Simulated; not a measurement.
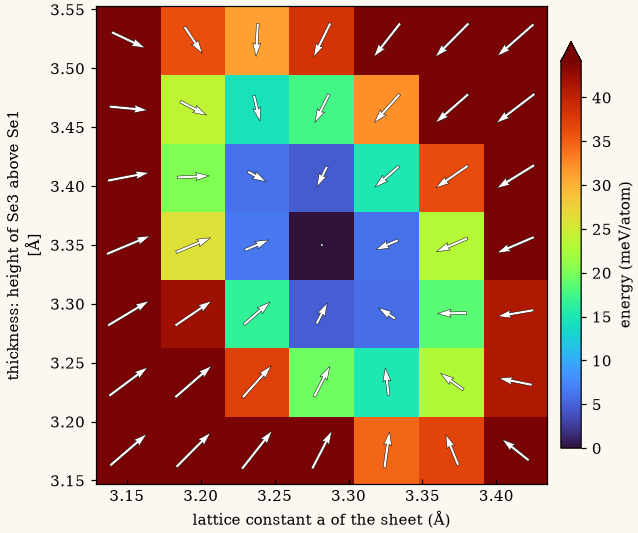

Energy landscape of a two-dimensional sheet of MoSe₂ (3 atoms in the cell). 
- The lattice constant and the thickness of a sheet are varied, nothing relaxed.
- The first coordinate is: lattice constant a of the sheet (both vectors scaled alike); the second: thickness: height of Se3 above Se1, all heights scaled alike.
- The scan uses a 7 × 7 grid.
- Points are written as (first, second).
- Energies are in meV/atom, from the lowest grid point.
- All numbers below come from DFT PBE+D3(BJ), scalar-relativistic, plane waves, PAW. Settings: cutoff 420 eV, k-mesh 9×9×1, gaussian smearing 0.02 eV, no spin polarisation.

The picture shows one coloured cell a grid point, arrows along the force (downhill), their lengths compressed, one colour for all values above the top of the scale. 

**Summarise what can be read from the map.**

The lowest grid point is at (3.282 Å, 3.350 Å). It is the only kind of minimum in the scanned range. The highest grid point, (3.151 Å, 3.176 Å), lies 165 meV/atom above the lowest. Round the minimum the valley is somewhat tilted: raising the first coordinate shifts the best value of the second coordinate downwards (coupling k₁₂/√(k₁₁k₂₂) about 0.5).

The whole map (49 points run) took 9.3 min on 2 threads of Arm Neoverse N1, on a shared host.

PAW datasets: the set soft_1.
